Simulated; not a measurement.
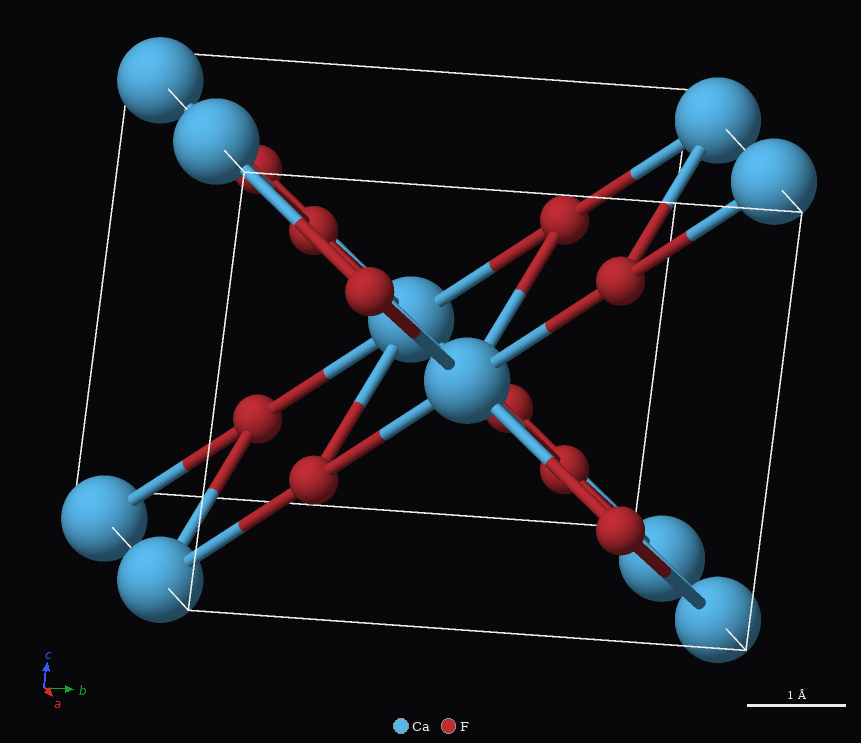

View from a general direction, drawn as a ball-and-stick model. The lines enclose the simulation cell; boundary atoms appear with their images.

The program read this input:
```yaml
crystal:
  lattice:
    - [0.0, 0.0, -5.9587355395]
    - [3.6970945159, -3.6970945159, -2.9793677697]
    - [-3.6970945159, -3.6970945159, -2.9793677697]
  atoms:
    - { symbol: Ca, position: [0.25, 0.5, 0.5] }
    - { symbol: Ca, position: [0.75, 0.5, 0.5] }
    - { symbol: Ca, position: [0.25, 1.0, 1.0] }
    - { symbol: Ca, position: [0.75, 1.0, 1.0] }
    - { symbol: F, position: [0.75, 0.75, 0.75] }
    - { symbol: F, position: [0.25, 0.75, 0.75] }
    - { symbol: F, position: [0.75, 0.25, 0.25] }
    - { symbol: F, position: [0.25, 0.25, 0.25] }
    - { symbol: F, position: [0.5, 0.25, 0.75] }
    - { symbol: F, position: [0.0, 0.25, 0.75] }
    - { symbol: F, position: [0.5, 0.75, 0.25] }
    - { symbol: F, position: [0.0, 0.75, 0.25] }
basis:
  ecutwfc: 500
kpoints:
  mp_grid: { grid: [6, 6, 6] }
hamiltonian:
  xc: r2scan
scf:
  occupations: { method: gaussian, width: 0.05 }
output:
  forces: true
  stress: true
  eigenvalues: true
  write_density: true
  write_potential: true
  elf: true
  volumetric_format: npy
```
Run as:
```sh
dft run input.yaml --threads 1 --pin off --max-ram 2560MiB --backend cpu --events-out ev --progress --plain --runs-dir out
```

The numbers come from an electronic-structure code, DFT r2SCAN, scalar-relativistic, plane waves, PAW, using a kinetic-energy cutoff of 500 eV, a 6×6×6 sampling of the Brillouin zone, Gaussian smearing of 0.05 eV, no spin polarisation.

Question: Classify it as metallic or gapped, with the value.

Answer: An insulator at this level, with a gap of 5.81 eV on the k-mesh (the true edges may lie between mesh points, so the gap can be somewhat smaller).

Question: What is the pressure at this volume?

Answer: The computed pressure is 0.0 GPa, close to zero.

Provenance: a structure listed in the Materials Project. Earlier steps of the study may have refined or changed the cell and positions. The program was used for an electronic-structure calculation on it.

The r2SCAN single point behind this (12 atoms in its input) took 72 s on one thread of Intel Xeon at 2.5 GHz (Skylake/Cascade Lake), with a peak memory of 0.91 GiB. The host was shared with other jobs. The program was a development build.
